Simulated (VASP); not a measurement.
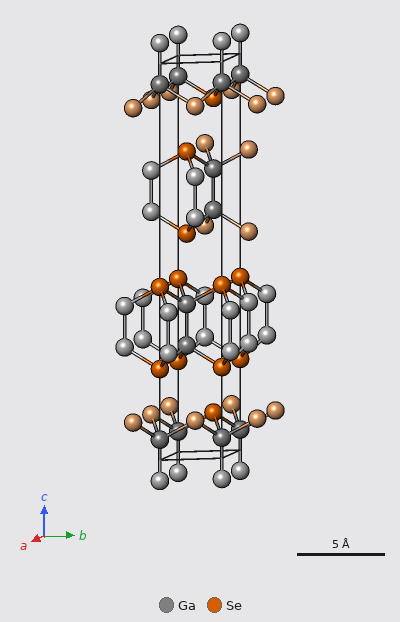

*The structure as given in the input (ball-and-stick view of the cell 3 times as large as that of the calculation, set on its symmetry axes, seen slightly off an axis; neighbours outside the cell are drawn fainter).*

# Geometry relaxation, with input and output: GaSe (part 1 of 4)

GaSe (R3m, 4 atoms in the cell), computed with Kohn-Sham DFT of a periodic cell, PBEsol with D3(BJ), VASP PAW PBE potentials, recommended, no spin polarisation (VASP 6.6.1).

The structure derives from a Materials Project entry.

### OSZICAR
```
N       E                     dE             d eps       ncg     rms          rms(c)
DAV:   1     0.200167145773E+03    0.20017E+03   -0.12590E+04  3969   0.147E+03
DAV:   2     0.352597646528E+01   -0.19664E+03   -0.19328E+03  4400   0.341E+02
DAV:   3    -0.163718943222E+02   -0.19898E+02   -0.19698E+02  4750   0.101E+02
DAV:   4    -0.168327532395E+02   -0.46086E+00   -0.46053E+00  4911   0.170E+01
DAV:   5    -0.168404659025E+02   -0.77127E-02   -0.77105E-02  4824   0.180E+00    0.563E+00
RMM:   6    -0.165850569239E+02    0.25541E+00   -0.40916E-01  4769   0.546E+00    0.337E+00
RMM:   7    -0.165303780227E+02    0.54679E-01   -0.27821E-01  4666   0.306E+00    0.706E-01
RMM:   8    -0.165278171979E+02    0.25608E-02   -0.32736E-02  4711   0.156E+00    0.174E-01
RMM:   9    -0.165280356524E+02   -0.21845E-03   -0.69516E-03  5572   0.630E-01    0.719E-02
RMM:  10    -0.165280412307E+02   -0.55783E-05   -0.81711E-04  5191   0.224E-01    0.352E-02
RMM:  11    -0.165280690086E+02   -0.27778E-04   -0.28183E-04  5458   0.103E-01    0.215E-02
RMM:  12    -0.165280651675E+02    0.38412E-05   -0.67164E-05  4955   0.621E-02    0.108E-02
RMM:  13    -0.165280659376E+02   -0.77016E-06   -0.23576E-05  4845   0.333E-02    0.316E-03
RMM:  14    -0.165280659510E+02   -0.13389E-07   -0.62917E-06  5140   0.154E-02    0.132E-03
RMM:  15    -0.165280660911E+02   -0.14012E-06   -0.14671E-06  3821   0.726E-03    0.538E-04
RMM:  16    -0.165280661096E+02   -0.18509E-07   -0.42694E-07  2856   0.405E-03
   1 F= -.17685084E+02 E0= -.17685084E+02  d E =-.176851E+02
       N       E                     dE             d eps       ncg     rms          rms(c)
DAV:   1    -0.172995054225E+02   -0.77144E+00   -0.12142E+01  5051   0.544E+01    0.540E+00
RMM:   2    -0.166391217646E+02    0.66038E+00   -0.15376E+00  4669   0.130E+01    0.248E+00
RMM:   3    -0.164785482730E+02    0.16057E+00   -0.38327E-01  4440   0.567E+00    0.507E-01
RMM:   4    -0.164696968910E+02    0.88514E-02   -0.54991E-02  4760   0.174E+00    0.331E-01
RMM:   5    -0.164671214427E+02    0.25754E-02   -0.93445E-03  5175   0.864E-01    0.176E-01
RMM:   6    -0.164664647142E+02    0.65673E-03   -0.18751E-03  5301   0.378E-01    0.596E-02
RMM:   7    -0.164664782963E+02   -0.13582E-04   -0.27803E-04  4873   0.133E-01    0.108E-02
RMM:   8    -0.164664848222E+02   -0.65258E-05   -0.72354E-05  5720   0.578E-02    0.862E-03
RMM:   9    -0.164664836824E+02    0.11398E-05   -0.11785E-05  5059   0.221E-02    0.184E-03
RMM:  10    -0.164664839578E+02   -0.27549E-06   -0.33813E-06  4491   0.103E-02    0.946E-04
RMM:  11    -0.164664841272E+02   -0.16932E-06   -0.86703E-07  3539   0.654E-03    0.154E-03
RMM:  12    -0.164664840898E+02    0.37404E-07   -0.39290E-07  2849   0.334E-03
   2 F= -.17685739E+02 E0= -.17685739E+02  d E =-.654301E-03
       N       E                     dE             d eps       ncg     rms          rms(c)
DAV:   1    -0.167160613304E+02   -0.24958E+00   -0.31128E+00  5030   0.305E+01    0.257E+00
RMM:   2    -0.165610173088E+02    0.15504E+00   -0.31212E-01  4688   0.600E+00    0.125E+00
RMM:   3    -0.165189382359E+02    0.42079E-01   -0.12167E-01  4354   0.349E+00    0.180E-01
RMM:   4    -0.165166639372E+02    0.22743E-02   -0.13066E-02  4563   0.925E-01    0.119E-01
RMM:   5    -0.165160051166E+02    0.65882E-03   -0.22777E-03  5294   0.431E-01    0.500E-02
RMM:   6    -0.165159594865E+02    0.45630E-04   -0.51500E-04  4818   0.205E-01    0.354E-02
RMM:   7    -0.165159609818E+02   -0.14953E-05   -0.12172E-04  5478   0.894E-02    0.723E-03
RMM:   8    -0.165159607505E+02    0.23136E-06   -0.38929E-05  5055   0.361E-02    0.506E-03
RMM:   9    -0.165159601987E+02    0.55179E-06   -0.66233E-06  4759   0.213E-02    0.198E-03
RMM:  10    -0.165159603417E+02   -0.14302E-06   -0.15045E-06  4061   0.786E-03    0.875E-04
RMM:  11    -0.165159603558E+02   -0.14098E-07   -0.31791E-07  2870   0.479E-03
   3 F= -.17703870E+02 E0= -.17703870E+02  d E =-.187855E-01
       N       E                     dE             d eps       ncg     rms          rms(c)
DAV:   1    -0.165188931600E+02   -0.29328E-02   -0.29899E-01  4064   0.397E+00    0.396E-01
RMM:   2    -0.165171129317E+02    0.17802E-02   -0.20092E-02  4591   0.121E+00    0.193E-01
RMM:   3    -0.165162735476E+02    0.83938E-03   -0.45485E-03  4933   0.528E-01    0.656E-02
RMM:   4    -0.165162661001E+02    0.74475E-05   -0.93354E-04  5251   0.223E-01    0.405E-02
RMM:   5    -0.165162695196E+02   -0.34195E-05   -0.10787E-04  5718   0.788E-02    0.117E-02
RMM:   6    -0.165162705230E+02   -0.10034E-05   -0.14979E-05  5598   0.275E-02    0.312E-03
RMM:   7    -0.165162705717E+02   -0.48718E-07   -0.37562E-06  4950   0.145E-02    0.123E-03
RMM:   8    -0.165162706517E+02   -0.80020E-07   -0.10954E-06  3939   0.710E-03    0.521E-04
RMM:   9    -0.165162706733E+02   -0.21648E-07   -0.27833E-07  2670   0.429E-03
   4 F= -.17707198E+02 E0= -.17707198E+02  d E =-.332840E-02
       N       E                     dE             d eps       ncg     rms          rms(c)
DAV:   1    -0.165162224486E+02    0.48203E-04   -0.16503E-01  4225   0.296E+00    0.294E-01
RMM:   2    -0.165152208180E+02    0.10016E-02   -0.10925E-02  4617   0.895E-01    0.144E-01
RMM:   3    -0.165147505647E+02    0.47025E-03   -0.24793E-03  4936   0.391E-01    0.481E-02
RMM:   4    -0.165147471878E+02    0.33769E-05   -0.51404E-04  5245   0.165E-01    0.298E-02
RMM:   5    -0.165147490146E+02   -0.18268E-05   -0.59747E-05  5716   0.586E-02    0.897E-03
RMM:   6    -0.165147495384E+02   -0.52377E-06   -0.84371E-06  5512   0.205E-02    0.228E-03
RMM:   7    -0.165147495586E+02   -0.20220E-07   -0.21447E-06  4699   0.108E-02    0.963E-04
RMM:   8    -0.165147495964E+02   -0.37771E-07   -0.60044E-07  3188   0.556E-03
   5 F= -.17707930E+02 E0= -.17707930E+02  d E =-.405974E-02
       N       E                     dE             d eps       ncg     rms          rms(c)
DAV:   1    -0.165148325844E+02   -0.83026E-04   -0.20616E-01  4050   0.339E+00    0.201E-01
RMM:   2    -0.165149334647E+02   -0.10088E-03   -0.97002E-03  4788   0.801E-01    0.879E-02
RMM:   3    -0.165149752296E+02   -0.41765E-04   -0.22956E-03  5178   0.392E-01    0.348E-02
RMM:   4    -0.165150084478E+02   -0.33218E-04   -0.55773E-04  5655   0.174E-01    0.282E-02
RMM:   5    -0.165150066799E+02    0.17679E-05   -0.65839E-05  5501   0.647E-02    0.695E-03
RMM:   6    -0.165150073423E+02   -0.66239E-06   -0.11774E-05  5322   0.287E-02    0.393E-03
RMM:   7    -0.165150074273E+02   -0.84953E-07   -0.30139E-06  5215   0.135E-02    0.572E-04
RMM:   8    -0.165150074647E+02   -0.37458E-07   -0.50945E-07  3265   0.562E-03
   6 F= -.17710250E+02 E0= -.17710250E+02  d E =-.232027E-02
       N       E                     dE             d eps       ncg     rms          rms(c)
DAV:   1    -0.165108620544E+02    0.41454E-02   -0.18458E+00  3959   0.100E+01    0.616E-01
RMM:   2    -0.165118126661E+02   -0.95061E-03   -0.88676E-02  4790   0.239E+00    0.262E-01
RMM:   3    -0.165122100574E+02   -0.39739E-03   -0.20523E-02  5174   0.116E+00    0.109E-01
RMM:   4    -0.165125118468E+02   -0.30179E-03   -0.50534E-03  5571   0.524E-01    0.881E-02
RMM:   5    -0.165124993184E+02    0.12528E-04   -0.62282E-04  5384   0.201E-01    0.173E-02
RMM:   6    -0.165125072847E+02   -0.79664E-05   -0.12243E-04  5476   0.897E-02    0.128E-02
RMM:   7    -0.165125079956E+02   -0.71088E-06   -0.25727E-05  5429   0.398E-02    0.198E-03
RMM:   8    -0.165125084066E+02   -0.41098E-06   -0.55120E-06  5370   0.166E-02    0.115E-03
RMM:   9    -0.165125084568E+02   -0.50260E-07   -0.10957E-06  3756   0.665E-03    0.327E-04
RMM:  10    -0.165125084720E+02   -0.15190E-07   -0.25960E-07  2762   0.404E-03
   7 F= -.17713960E+02 E0= -.17713960E+02  d E =-.603009E-02
       N       E                     dE             d eps       ncg     rms          rms(c)
DAV:   1    -0.165110091837E+02    0.14993E-02   -0.11928E-01  4673   0.259E+00    0.152E-01
RMM:   2    -0.165110533863E+02   -0.44203E-04   -0.54514E-03  4802   0.601E-01    0.670E-02
RMM:   3    -0.165110734567E+02   -0.20070E-04   -0.13122E-03  5135   0.296E-01    0.255E-02
RMM:   4    -0.165110937615E+02   -0.20305E-04   -0.31929E-04  5523   0.132E-01    0.214E-02
RMM:   5    -0.165110931429E+02    0.61856E-06   -0.38375E-05  5523   0.496E-02    0.625E-03
RMM:   6    -0.165110934692E+02   -0.32629E-06   -0.66188E-06  5198   0.217E-02    0.241E-03
RMM:   7    -0.165110935127E+02   -0.43463E-07   -0.16359E-06  4545   0.106E-02    0.427E-04
RMM:   8    -0.165110935344E+02   -0.21752E-07   -0.31253E-07  2747   0.511E-03
   8 F= -.17714123E+02 E0= -.17714123E+02  d E =-.619313E-02
       N       E                     dE             d eps       ncg     rms          rms(c)
DAV:   1    -0.165126511331E+02   -0.15576E-02   -0.63793E-02  4876   0.175E+00    0.188E-01
RMM:   2    -0.165119402978E+02    0.71084E-03   -0.17862E-03  4708   0.402E-01    0.108E-01
RMM:   3    -0.165116228602E+02    0.31744E-03   -0.13059E-03  4969   0.250E-01    0.177E-02
RMM:   4    -0.165116353601E+02   -0.12500E-04   -0.18900E-04  5454   0.108E-01    0.107E-02
RMM:   5    -0.165116377750E+02   -0.24150E-05   -0.33973E-05  5455   0.387E-02    0.210E-03
RMM:   6    -0.165116380998E+02   -0.32473E-06   -0.57763E-06  5111   0.149E-02    0.225E-03
RMM:   7    -0.165116382055E+02   -0.10573E-06   -0.12738E-06  3807   0.685E-03    0.371E-04
RMM:   8    -0.165116382233E+02   -0.17754E-07   -0.39151E-07  2971   0.436E-03
   9 F= -.17714605E+02 E0= -.17714605E+02  d E =-.481901E-03
       N       E                     dE             d eps       ncg     rms          rms(c)
DAV:   1    -0.165123293048E+02   -0.69110E-03   -0.32261E-02  4890   0.124E+00    0.134E-01
RMM:   2    -0.165119699161E+02    0.35939E-03   -0.89991E-04  4712   0.286E-01    0.768E-02
RMM:   3    -0.165118096650E+02    0.16025E-03   -0.66294E-04  4967   0.178E-01    0.126E-02
RMM:   4    -0.165118160996E+02   -0.64346E-05   -0.96259E-05  5447   0.769E-02    0.771E-03
RMM:   5    -0.165118173395E+02   -0.12399E-05   -0.17294E-05  5429   0.275E-02    0.146E-03
RMM:   6    -0.165118174936E+02   -0.15412E-06   -0.29435E-06  4581   0.108E-02    0.160E-03
RMM:   7    -0.165118175494E+02   -0.55870E-07   -0.67781E-07  3407   0.535E-03
  10 F= -.17714741E+02 E0= -.17714741E+02  d E =-.618558E-03
       N       E                     dE             d eps       ncg     rms          rms(c)
DAV:   1    -0.165118830507E+02   -0.65557E-04   -0.28892E-03  4974   0.371E-01    0.399E-02
RMM:   2    -0.165118511925E+02    0.31858E-04   -0.79563E-05  4705   0.853E-02    0.229E-02
RMM:   3    -0.165118371139E+02    0.14079E-04   -0.59653E-05  4993   0.535E-02    0.374E-03
RMM:   4    -0.165118377257E+02   -0.61181E-06   -0.88389E-06  5530   0.230E-02    0.229E-03
RMM:   5    -0.165118378410E+02   -0.11536E-06   -0.15075E-06  4139   0.803E-03    0.414E-04
RMM:   6    -0.165118378479E+02   -0.68540E-08   -0.28659E-07  2836   0.463E-03
  11 F= -.17714749E+02 E0= -.17714749E+02  d E =-.626662E-03
       N       E                     dE             d eps       ncg     rms          rms(c)
DAV:   1    -0.165137720161E+02   -0.19342E-02   -0.10718E-02  4976   0.146E+00    0.140E-01
RMM:   2    -0.165133980054E+02    0.37401E-03   -0.12053E-03  4746   0.370E-01    0.671E-02
RMM:   3    -0.165132851147E+02    0.11289E-03   -0.34569E-04  4739   0.166E-01    0.149E-02
RMM:   4    -0.165132818375E+02    0.32772E-05   -0.70514E-05  5118   0.615E-02    0.112E-02
RMM:   5    -0.165132809571E+02    0.88034E-06   -0.94747E-06  5532   0.234E-02    0.522E-03
RMM:   6    -0.165132807111E+02    0.24606E-06   -0.17349E-06  4541   0.120E-02    0.220E-03
RMM:   7    -0.165132806791E+02    0.31951E-07   -0.47085E-07  3022   0.597E-03
  12 F= -.17714753E+02 E0= -.17714753E+02  d E =-.355736E-05
       N       E                     dE             d eps       ncg     rms          rms(c)
DAV:   1    -0.165127150586E+02    0.56565E-03   -0.25156E-03  5033   0.704E-01    0.678E-02
RMM:   2    -0.165126272167E+02    0.87842E-04   -0.28150E-04  4743   0.178E-01    0.325E-02
RMM:   3    -0.165126012595E+02    0.25957E-04   -0.80610E-05  4740   0.796E-02    0.730E-03
RMM:   4    -0.165126007678E+02    0.49174E-06   -0.16153E-05  5062   0.295E-02    0.545E-03
RMM:   5    -0.165126007202E+02    0.47638E-07   -0.23420E-06  4995   0.119E-02    0.242E-03
RMM:   6    -0.165126007320E+02   -0.11808E-07   -0.41698E-07  3020   0.629E-03
  13 F= -.17714771E+02 E0= -.17714771E+02  d E =-.215122E-04
       N       E                     dE             d eps       ncg     rms          rms(c)
DAV:   1    -0.165126324893E+02   -0.31769E-04   -0.51671E-06  4953   0.325E-02    0.309E-03
RMM:   2    -0.165126323056E+02    0.18366E-06   -0.55484E-07  3478   0.789E-03    0.149E-03
RMM:   3    -0.165126322329E+02    0.72763E-07   -0.15868E-07  2193   0.383E-03
  14 F= -.17714771E+02 E0= -.17714771E+02  d E =-.215266E-04
       N       E                     dE             d eps       ncg     rms          rms(c)
DAV:   1    -0.165126156296E+02    0.16676E-04   -0.15428E-06  5222   0.158E-02    0.163E-03
RMM:   2    -0.165126155774E+02    0.52243E-07   -0.15374E-07  2053   0.418E-03
  15 F= -.17714771E+02 E0= -.17714771E+02  d E =-.215413E-04
       N       E                     dE             d eps       ncg     rms          rms(c)
DAV:   1    -0.165124464706E+02    0.16916E-03   -0.20484E-04  4671   0.174E-01    0.157E-02
RMM:   2    -0.165124416413E+02    0.48294E-05   -0.21089E-05  4796   0.479E-02    0.725E-03
RMM:   3    -0.165124404230E+02    0.12182E-05   -0.54423E-06  4683   0.209E-02    0.172E-03
RMM:   4    -0.165124404660E+02   -0.42988E-07   -0.13494E-06  4039   0.873E-03    0.142E-03
RMM:   5    -0.165124404745E+02   -0.84901E-08   -0.16584E-07  2297   0.446E-03
  16 F= -.17714772E+02 E0= -.17714772E+02  d E =-.118751E-05
       N       E                     dE             d eps       ncg     rms          rms(c)
DAV:   1    -0.165124717022E+02   -0.31236E-04   -0.60587E-06  4946   0.296E-02    0.268E-03
RMM:   2    -0.165124715617E+02    0.14054E-06   -0.62688E-07  3474   0.811E-03    0.123E-03
RMM:   3    -0.165124715130E+02    0.48645E-07   -0.13540E-07  2075   0.369E-03
  17 F= -.17714772E+02 E0= -.17714772E+02  d E =-.112390E-05
       N       E                     dE             d eps       ncg     rms          rms(c)
DAV:   1    -0.165124536912E+02    0.17870E-04   -0.22008E-06  4878   0.166E-02    0.155E-03
RMM:   2    -0.165124536358E+02    0.55406E-07   -0.19702E-07  2046   0.471E-03
  18 F= -.17714772E+02 E0= -.17714772E+02  d E =-.117350E-05
       N       E                     dE             d eps       ncg     rms          rms(c)
DAV:   1    -0.165124491826E+02    0.45086E-05   -0.10885E-07  2851   0.442E-03    0.607E-04
RMM:   2    -0.165124491816E+02    0.98498E-09   -0.51874E-08  1947   0.233E-03
  19 F= -.17714772E+02 E0= -.17714772E+02  d E =-.117382E-05
       N       E                     dE             d eps       ncg     rms          rms(c)
DAV:   1    -0.165124412643E+02    0.79183E-05   -0.99262E-05  4001   0.572E-02    0.416E-03
RMM:   2    -0.165124415394E+02   -0.27512E-06   -0.53366E-06  4401   0.158E-02    0.163E-03
RMM:   3    -0.165124415447E+02   -0.53187E-08   -0.10354E-06  4047   0.757E-03    0.103E-03
RMM:   4    -0.165124415150E+02    0.29742E-07   -0.17333E-07  2382   0.420E-03
  20 F= -.17714773E+02 E0= -.17714773E+02  d E =-.861707E-06
```

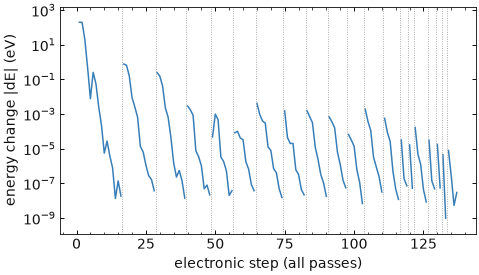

*Convergence of the self-consistent field: energy change |dE| against the electronic step. Each stretch between dotted lines is the SCF of one geometry step of a relaxation.*

The 20 ionic steps take 2 to 16 electronic steps each. The density is held fixed in the first few steps, and dE rises again when its update begins.

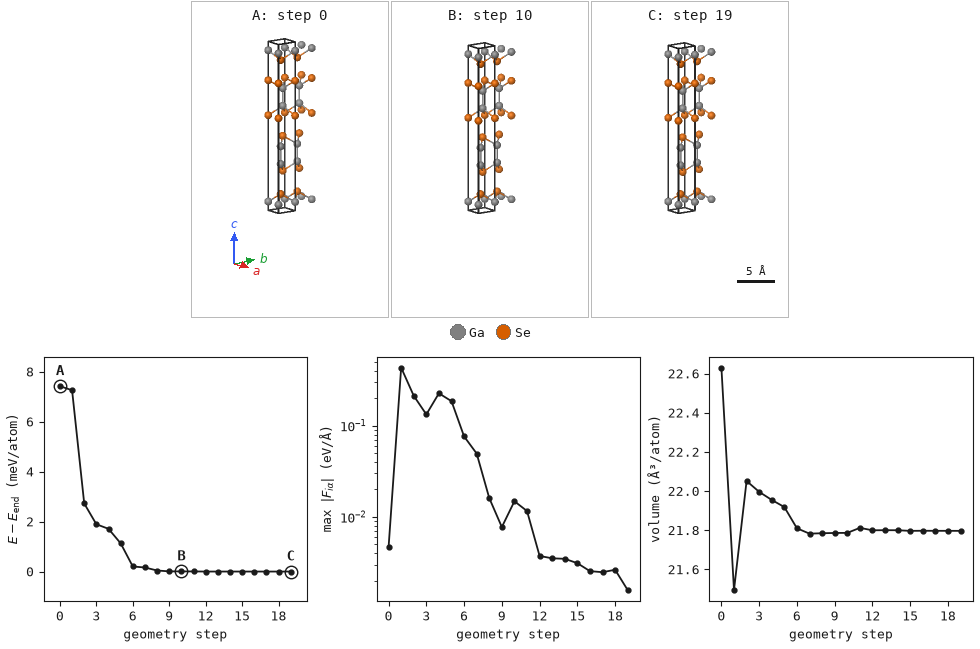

*Frames of the relaxation (ball-and-stick view of the cell 3 times as large as that of the calculation, set on its symmetry axes, repeated 1 × 2 × 1, seen slightly off an axis) above the curves, on which the letters mark them (steps are counted from 0).*

The PBEsol+D3(BJ) cell relaxation behind this (4 atoms in its input) needed 33 min (wall time) on one MPI rank of Intel Xeon Platinum 8488C (Sapphire Rapids). Command: `mpirun -np 1 vasp_std > vasp.out`. The host was shared with other jobs, which can slow a run.
